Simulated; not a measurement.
**Single-point calculation, with input and output: Ta27N26 (charge +1) (part 2 of 2)**

Continued. System: Ta27N26 (defect cell, 53 atoms in the cell, total charge +1). Method: DFT PBE, scalar-relativistic, plane waves, PAW, spin-polarised; cutoff 420 eV, 3×3×2 k-mesh, Gaussian smearing of 0.05 eV, collinear spins. The structure derives from an entry of the Crystallography Open Database.

## Output, continued
```
  atom  45  N      0.00764916    -0.05867643    -0.00006855
  atom  46  N      0.01204474    -0.00382696     0.01303322
  atom  47  N      0.01226949    -0.00419950    -0.01244605
  atom  48  N     -0.05704403    -0.00962127    -0.00034970
  atom  49  N     -0.03456038    -0.01522652    -0.02419682
  atom  50  N     -0.03356457    -0.01422688     0.02415699
  atom  51  N     -0.02180032     0.14352365     0.00067735
  atom  52  N      0.01893494     0.00732147    -0.00458183
  atom  53  N      0.02077061     0.00720976     0.00524601
  max |Σ_I F_I| component: 3.76e-5 eV/Å
--- Band table (eV; the first three rows and the last of 20) ---
  k-point 0 ↑: bands = ["-49.8219", "-49.8064", "-49.8057", "-49.7933", "-49.7919", "-49.7879", "-49.7784", "-49.7738", "-49.7727", "-49.7705", ... 84 levels left out ..., "-15.8210", "-15.8128", "-15.7828", "-15.7735", "-15.7732", "-15.7585", "-15.7513", "-15.7364", "-15.7363", "-15.7200", "-15.7018", "-15.2554", "-15.2410", "-15.2348", "1.3099", "2.6637", "2.6827", "2.6915", "2.7659", "2.8652", "2.9139", "3.1674", "3.1709", "3.1925", "3.2692", "3.4219", "3.4516", "3.4589", "3.4641",
      "3.4722", "3.4730", "3.4918", "3.4946", "3.5022", "3.5061", "3.5123", "3.5725", "3.5772", "3.8975", "3.9271", "10.3019", "11.1117", "11.3074", "11.3109", "11.3928", "11.4089", "11.4412", "11.4591", "11.4707", "11.4782", "11.4855", "11.4980", "11.5526", "11.5668", "11.5736", "11.7027", "11.7039", "11.7342", "11.7739", "11.8542", "11.8653", "11.9115", "12.0668", "12.0734", "12.1534", "12.7326", "12.7693", "12.7790", "12.7889",
      "12.7967", "12.8469", "12.8588", "12.8635", "12.8997", "12.9054", "12.9799", "13.0228", "13.0826", "13.1116", "13.2127", "13.2413", "13.3086", "13.5209", "13.5414", "13.5814", "13.6089", "13.6610", "13.7957", "13.8174", "13.8437", "13.8557", "13.8782", "14.0163", "14.3324", "14.5041", "14.5144", "14.5370", "14.5406", "14.5626", "14.5635", "14.5984", "14.6032", "14.6046", "14.6609", "14.6769", "14.6790", "14.7438", "14.8442", "14.8500",
      "14.9300", "14.9738", "14.9935", "15.0125", "15.0155", "15.0325", "15.2687", "15.3974", "15.5504", "15.8139", "15.8401", "15.9911", "16.3309", "16.8565", "16.9466", "17.0215", "17.1412", "17.1631", "17.2134", "17.2539", "17.2757", "17.4838", "17.5169", "17.6142", "17.6246", "17.6485", "17.6504", "17.6590", "17.6828", "17.7234", "17.7291", "17.7728", "17.8272", "17.8495", "18.4046", "18.6165", "18.8828", "19.7168", "19.8083", "20.0911",
      "20.1661", "20.2270", "20.2351", "20.8454", "20.9127", "21.0778", "21.0992", "21.1085", "21.1534", "21.1829", "21.2029", "21.2073", "21.2411", "21.2526", "21.2903", "21.3083", "21.3148", "21.3706", "21.3906", "21.4235", "21.4490", "21.5297", "21.5431", "21.5750", "21.6774", "21.7093", "21.7150", "21.7323", "21.8038", "21.8234", "21.8249", "21.8397", "21.8897", "21.9256", "21.9558", "21.9624", "21.9908", "22.0676", "22.1431", "22.2633",
      "22.2642", "22.2799", "22.2805", "22.2979", "22.3895", "22.5460", "22.5861", "22.6068", "22.6485", "22.6906", "22.6944"]
  k-point 1 ↑: bands = ["-49.8126", "-49.8109", "-49.7964", "-49.7948", "-49.7942", "-49.7919", "-49.7850", "-49.7846", "-49.7770", "-49.7713", ... 84 levels left out ..., "-15.8329", "-15.8315", "-15.8291", "-15.8208", "-15.8100", "-15.7850", "-15.7784", "-15.7718", "-15.4376", "-15.4301", "-15.4187", "-15.4052", "-15.3997", "-15.3855", "1.7398", "1.8599", "2.9337", "2.9433", "2.9502", "2.9573", "2.9605", "2.9680", "2.9791", "3.0149", "3.0313", "3.1909", "3.3374", "3.3882", "3.4458",
      "3.4568", "3.4578", "3.5182", "3.6137", "3.6670", "3.6955", "3.6992", "3.7746", "3.7861", "3.7934", "3.8046", "10.6334", "11.0978", "11.2237", "11.2278", "11.4064", "11.4140", "11.4267", "11.4502", "11.4763", "11.4777", "11.4875", "11.4983", "11.5010", "11.5014", "11.5221", "11.5236", "11.6732", "11.6788", "11.7124", "11.8311", "11.9331", "12.2547", "12.2912", "12.3627", "12.3650", "12.4127", "12.4964", "12.5722", "12.5889",
      "12.6346", "12.6502", "12.6992", "12.7349", "12.8342", "13.0436", "13.0542", "13.2493", "13.3281", "13.3578", "13.5470", "13.5474", "13.5771", "13.5832", "13.6036", "13.6269", "13.6640", "13.6863", "13.7041", "13.7147", "13.8153", "13.8342", "13.8848", "13.8913", "13.9433", "14.2346", "14.2448", "14.2879", "14.3811", "14.3951", "14.4466", "14.5380", "14.6531", "14.6621", "14.6768", "14.6788", "14.6979", "14.7128", "14.7572", "14.7844",
      "14.7878", "14.7878", "15.0289", "15.0736", "15.1909", "15.3488", "15.3654", "15.5177", "15.5819", "16.3353", "16.5112", "16.7135", "16.7275", "16.7388", "16.7699", "16.8323", "16.8785", "17.0104", "17.0344", "17.0856", "17.1598", "17.1730", "17.4446", "17.4918", "17.5056", "17.5659", "17.5949", "17.6234", "17.6837", "17.6989", "17.8615", "17.9061", "17.9356", "17.9451", "17.9515", "17.9941", "18.6910", "18.8825", "19.3116", "19.5118",
      "19.9870", "20.6205", "20.6599", "20.6890", "20.8020", "20.9639", "20.9650", "21.0155", "21.0470", "21.0521", "21.0559", "21.0624", "21.0810", "21.0818", "21.2146", "21.2391", "21.3274", "21.3986", "21.4275", "21.4432", "21.5004", "21.5278", "21.5849", "21.5916", "21.5937", "21.6162", "21.7064", "21.7887", "21.8543", "21.8708", "21.9366", "22.0178", "22.0761", "22.0801", "22.1612", "22.1883", "22.1926", "22.2062", "22.2421", "22.3625",
      "22.3832", "22.5245", "22.5571", "22.5635", "22.5929", "22.6161", "22.6212", "22.6236", "22.6275", "22.7282", "22.7555"]
  k-point 2 ↑: bands = ["-49.8195", "-49.8133", "-49.8002", "-49.7956", "-49.7882", "-49.7866", "-49.7813", "-49.7783", "-49.7780", "-49.7686", ... 84 levels left out ..., "-15.8263", "-15.8196", "-15.8119", "-15.8053", "-15.7768", "-15.7450", "-15.7407", "-15.7334", "-15.7320", "-15.7174", "-15.6995", "-15.2552", "-15.2409", "-15.2350", "1.5369", "2.1150", "2.4556", "2.8216", "2.9402", "2.9684", "3.0941", "3.1292", "3.1337", "3.1650", "3.2428", "3.4372", "3.4452", "3.4620", "3.4732",
      "3.4866", "3.4877", "3.4948", "3.5051", "3.5117", "3.5148", "3.5271", "3.6706", "3.7127", "3.7252", "3.8714", "10.4808", "10.8675", "10.9653", "11.1510", "11.1766", "11.1887", "11.2815", "11.3201", "11.3441", "11.3936", "11.5031", "11.5862", "11.5865", "11.7279", "11.7895", "11.8438", "11.9604", "11.9779", "12.0097", "12.0624", "12.0712", "12.1169", "12.1516", "12.2645", "12.3628", "12.3679", "12.4394", "12.5592", "12.6457",
      "12.6905", "12.7197", "12.7293", "12.8390", "12.8407", "12.9379", "12.9882", "13.0954", "13.1632", "13.2040", "13.3076", "13.3913", "13.4074", "13.5567", "13.5799", "13.6076", "13.6804", "13.7460", "13.7479", "13.8139", "13.8330", "13.8449", "13.9100", "13.9551", "13.9680", "14.1319", "14.1514", "14.3466", "14.3778", "14.5114", "14.5393", "14.5612", "14.6564", "14.7372", "14.8033", "14.8065", "14.8614", "14.8735", "14.8902", "14.9784",
      "14.9827", "15.1145", "15.1228", "15.1587", "15.2325", "15.2954", "15.3827", "15.4884", "15.5589", "15.6879", "15.7358", "15.7505", "16.3112", "16.6023", "16.8309", "16.8692", "17.0341", "17.0736", "17.1297", "17.1494", "17.2031", "17.2576", "17.2730", "17.3724", "17.3881", "17.5507", "17.5811", "17.6479", "17.7956", "17.8129", "18.1284", "18.3093", "18.4756", "18.5585", "18.5924", "19.0490", "19.3935", "19.4693", "19.9038", "19.9222",
      "20.1991", "20.4593", "20.4882", "20.5228", "20.6362", "20.6511", "20.6993", "20.6995", "20.7596", "20.7673", "20.8191", "20.8350", "20.9473", "20.9515", "21.0262", "21.0751", "21.1146", "21.1697", "21.2486", "21.4039", "21.5133", "21.5583", "21.5900", "21.6588", "21.6603", "21.7224", "21.7253", "21.7627", "21.7700", "21.8305", "21.9157", "21.9407", "21.9598", "22.0117", "22.0450", "22.0763", "22.0888", "22.1305", "22.1854", "22.2708",
      "22.2730", "22.3559", "22.4300", "22.4967", "22.5776", "22.6034", "22.6106", "22.6686", "22.6726", "22.7285", "22.7703"]
  k-point 9 ↓: bands = ["-49.8107", "-49.8107", "-49.7978", "-49.7969", "-49.7966", "-49.7922", "-49.7830", "-49.7810", "-49.7768", "-49.7722", ... 84 levels left out ..., "-15.8419", "-15.8407", "-15.8345", "-15.8205", "-15.8161", "-15.7878", "-15.7832", "-15.7826", "-15.4369", "-15.4295", "-15.4182", "-15.4045", "-15.3992", "-15.3849", "1.9399", "2.0453", "2.4469", "2.5354", "2.7435", "2.7509", "2.9859", "3.0528", "3.0948", "3.1918", "3.2988", "3.3000", "3.3247", "3.3933", "3.5301",
      "3.5487", "3.6111", "3.6250", "3.6323", "3.6387", "3.6441", "3.6444", "3.6954", "3.7629", "3.7652", "3.7856", "10.6960", "10.9602", "10.9656", "11.0453", "11.0476", "11.1785", "11.2788", "11.3162", "11.3268", "11.3563", "11.4348", "11.6827", "11.7798", "11.7800", "11.8088", "11.8541", "11.9103", "11.9628", "11.9918", "12.0068", "12.0170", "12.0652", "12.1051", "12.2621", "12.3025", "12.3826", "12.4521", "12.4619", "12.5290",
      "12.6450", "12.6930", "12.7360", "12.7827", "13.1328", "13.1444", "13.2227", "13.2361", "13.3713", "13.3835", "13.4077", "13.4541", "13.5074", "13.5191", "13.5209", "13.5720", "13.6166", "13.6659", "13.6950", "13.7618", "13.7880", "13.8211", "13.8232", "13.8455", "13.8603", "13.8662", "14.0211", "14.0719", "14.1099", "14.2232", "14.4489", "14.4912", "14.5289", "14.6127", "14.6713", "14.7653", "14.8217", "14.8953", "15.0951", "15.1168",
      "15.1307", "15.1750", "15.2168", "15.2490", "15.2792", "15.3871", "15.4223", "15.4519", "15.5627", "16.3565", "16.3739", "16.4702", "16.5169", "16.5928", "16.7308", "16.7466", "16.7975", "16.8827", "16.9653", "16.9864", "17.3229", "17.3837", "17.4261", "17.4758", "17.5373", "17.5688", "17.5751", "17.6422", "17.6752", "17.7198", "17.8016", "17.8585", "17.9153", "17.9740", "18.2390", "18.3883", "19.2171", "19.4043", "19.4212", "19.5290",
      "19.9382", "20.1922", "20.4189", "20.4373", "20.4507", "20.4792", "20.5911", "20.7044", "20.7649", "20.7797", "20.8438", "20.9117", "21.0189", "21.0283", "21.1047", "21.2242", "21.2923", "21.3227", "21.3647", "21.4084", "21.4594", "21.4640", "21.5507", "21.5581", "21.5810", "21.6256", "21.6433", "21.7539", "21.7672", "21.7905", "21.8780", "21.9186", "21.9235", "21.9410", "22.1399", "22.1426", "22.2297", "22.2451", "22.3259", "22.3544",
      "22.4607", "22.4849", "22.5264", "22.6470", "22.6518", "22.7440", "22.7835", "22.8593", "22.8965", "22.9008", "22.9217"]
--- Löwdin populations: 53 sites ---
  site symbol       q [e]    m [muB]
     0     Ta     12.1140     0.0000
     1     Ta     12.1129     0.0000
     2     Ta     12.1139     0.0000
     3     Ta     12.1166     0.0000
     4     Ta     12.1118     0.0000
     5     Ta     12.1166     0.0000
     6     Ta     12.2666     0.0000
     7     Ta     12.1027     0.0000
     8     Ta     12.2667     0.0000
     9     Ta     12.2666     0.0000
    10     Ta     12.1027     0.0000
    11     Ta     12.2665     0.0000
    12     Ta     12.1140     0.0000
    13     Ta     12.1129     0.0000
    14     Ta     12.1140     0.0000
    15     Ta     12.1166     0.0000
    16     Ta     12.1118     0.0000
    17     Ta     12.1166     0.0000
    18     Ta     12.4636     0.0000
    19     Ta     12.3594     0.0000
    20     Ta     12.3594     0.0000
    21     Ta     12.3725     0.0000
    22     Ta     12.3478     0.0000
    23     Ta     12.3478     0.0000
    24     Ta     12.3508     0.0000
    25     Ta     12.3519     0.0000
    26     Ta     12.3519     0.0000
    27      N      5.6630     0.0000
    28      N      5.6631     0.0000
    29      N      5.6891     0.0000
    30      N      5.6796     0.0000
    31      N      5.6796     0.0000
    32      N      5.6767    -0.0000
    33      N      5.6769     0.0000
    34      N      5.6769     0.0000
    35      N      5.6697     0.0000
    36      N      5.6739     0.0000
    37      N      5.6739     0.0000
    38      N      5.6692     0.0000
    39      N      5.6763     0.0000
    40      N      5.6763     0.0000
    41      N      5.6688     0.0000
    42      N      5.6767     0.0000
    43      N      5.6767     0.0000
    44      N      5.6693     0.0000
    45      N      5.6763     0.0000
    46      N      5.6763     0.0000
    47      N      5.6687     0.0000
    48      N      5.6767     0.0000
    49      N      5.6767     0.0000
    50      N      5.6696     0.0000
    51      N      5.6740     0.0000
    52      N      5.6739     0.0000
  spilling = 0.005257 (of n_electrons = 480.000000)
--- Bader charges: 53 sites ---
  site symbol  charge [e]  shift [e]    m [muB]
     0     Ta      1.8984     0.0001     0.0000
     1     Ta      1.8896     0.0000     0.0000
     2     Ta      1.8985     0.0001     0.0000
     3     Ta      1.8909     0.0001     0.0000
     4     Ta      1.8927     0.0001     0.0000
     5     Ta      1.8908     0.0001     0.0000
     6     Ta      1.5422     0.0001     0.0000
     7     Ta      1.9252     0.0004     0.0000
     8     Ta      1.5422     0.0001     0.0000
     9     Ta      1.5424     0.0001     0.0000
    10     Ta      1.9252     0.0004     0.0000
    11     Ta      1.5425     0.0001     0.0000
    12     Ta      1.8984     0.0001     0.0000
    13     Ta      1.8895     0.0000     0.0000
    14     Ta      1.8983     0.0001     0.0000
    15     Ta      1.8910     0.0001     0.0000
    16     Ta      1.8927     0.0001     0.0000
    17     Ta      1.8910     0.0001     0.0000
    18     Ta      0.8720     0.0013     0.0001
    19     Ta      1.3247     0.0025     0.0000
    20     Ta      1.3247     0.0025     0.0000
    21     Ta      1.2975     0.0023     0.0000
    22     Ta      1.3194     0.0025     0.0000
    23     Ta      1.3194     0.0025     0.0000
    24     Ta      1.2852     0.0022     0.0000
    25     Ta      1.3124     0.0026     0.0000
    26     Ta      1.3123     0.0026     0.0000
    27      N     -1.6640     0.0011     0.0000
    28      N     -1.6641     0.0011     0.0000
    29      N     -1.6640     0.0005     0.0000
    30      N     -1.6577     0.0007     0.0000
    31      N     -1.6577     0.0007     0.0000
    32      N     -1.6538     0.0009     0.0000
    33      N     -1.6554     0.0008     0.0000
    34      N     -1.6554     0.0008     0.0000
    35      N     -1.6762     0.0008     0.0000
    36      N     -1.6537     0.0009     0.0000
    37      N     -1.6537     0.0009     0.0000
    38      N     -1.6402     0.0006     0.0000
    39      N     -1.6582     0.0008     0.0000
    40      N     -1.6582     0.0008     0.0000
    41      N     -1.6751     0.0007     0.0000
    42      N     -1.6516     0.0008     0.0000
    43      N     -1.6517     0.0008     0.0000
    44      N     -1.6402     0.0005     0.0000
    45      N     -1.6582     0.0008     0.0000
    46      N     -1.6582     0.0008     0.0000
    47      N     -1.6750     0.0007     0.0000
    48      N     -1.6517     0.0008     0.0000
    49      N     -1.6517     0.0008     0.0000
    50      N     -1.6761     0.0008     0.0000
    51      N     -1.6537     0.0009     0.0000
    52      N     -1.6538     0.0009     0.0000
  estimated error of the sums over rays = 9.9e-4 e
```

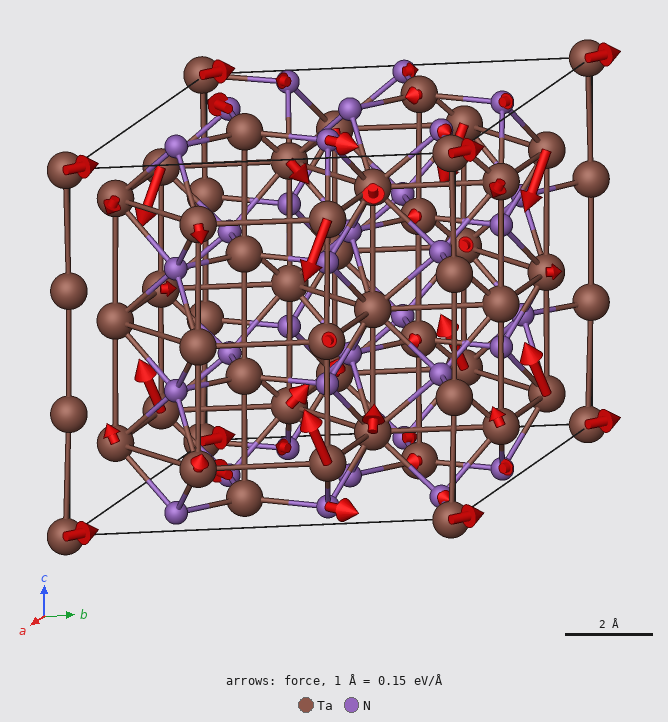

**Figure 1.** Forces on the atoms as red arrows (ball-and-stick view of the cell of the calculation, seen slightly off an axis); the smallest are left out. The largest act on Ta7, Ta9, Ta10, Ta12 (0.23 eV/Å); Ta19 (0.15 eV/Å); N51 (0.15 eV/Å); N36 (0.14 eV/Å), among others. Atoms are counted from 1 in the order of the input and aren't labelled in the picture. The geometry is not a stationary point of this energy.

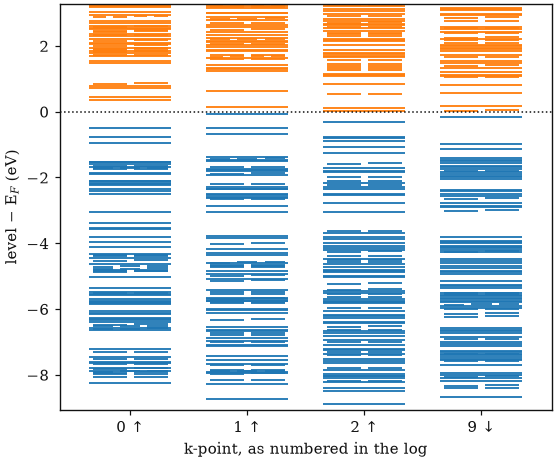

**Figure 2.** Kohn–Sham levels near the Fermi level (dotted) at the few k-points that the log prints; levels within 0.02 eV of each other stand side by side. The system is metallic on the full mesh.

## Key numbers

```csv
quantity,value
outcome,converged
electrons treated,480
free energy,−278233.9518 eV
Fermi energy,19.370 eV
gap on the k-point mesh,none (metallic)
net moment of the cell,0.00 μB
integrated absolute moment,0.00 μB
largest force (length of the vector),0.234 eV/Å
hardware,"8 threads of Arm Neoverse V2, 24 GiB of memory available, shared host"
wall time,4.2 min (CPU time 32 min)
peak memory,7.5 GiB
```

Warnings of the run: starting moments were lost or changed. The cell is charged and computed with a neutralising background, so its energy and pressure depend on the cell and aren't those of a real crystal. Spin–orbit coupling is left out, which matters for Ta.
